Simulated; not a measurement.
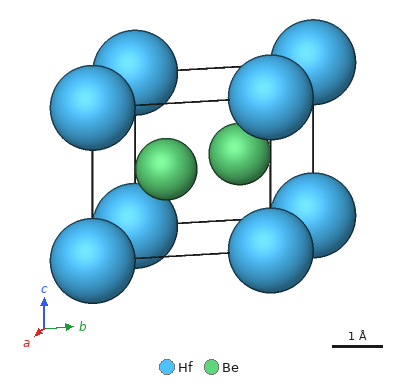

We look at a spheres-only model of the crystal slightly off an axis. The conventional unit cell is outlined; an atom on or near a face, edge or corner is repeated at each equivalent position.

Lattice: a = 3.780 Å, b = 3.780 Å, c = 3.170 Å, α = 90.00°, β = 90.00°, γ = 120.00°.

**Determine the stoichiometry.**

HfBe₂. The cell holds 1 Hf, 2 Be, counting shared atoms by their share.

**What space-group symmetry does the structure have?**

P6/mmm (No. 191), with Hf on 1a and Be on 2d.

**Which textbook structure type do you recognise?**

AlB₂ type.

The structure was taken from a structure listed in the Materials Project. Earlier steps of the study may have refined or changed the cell and positions. A calculation with the program used it as input.

At this level of theory the cell isn't at rest (stretched, at -4 GPa), so its distances can differ from those at equilibrium, the more so the softer the solid.

The PBE+D3(BJ) single point behind this (3 atoms in its input) took 1.9 s (wall time) on one thread of Arm Neoverse V1, with a peak memory of 0.3 GiB. The host was shared, and the program was a development build.
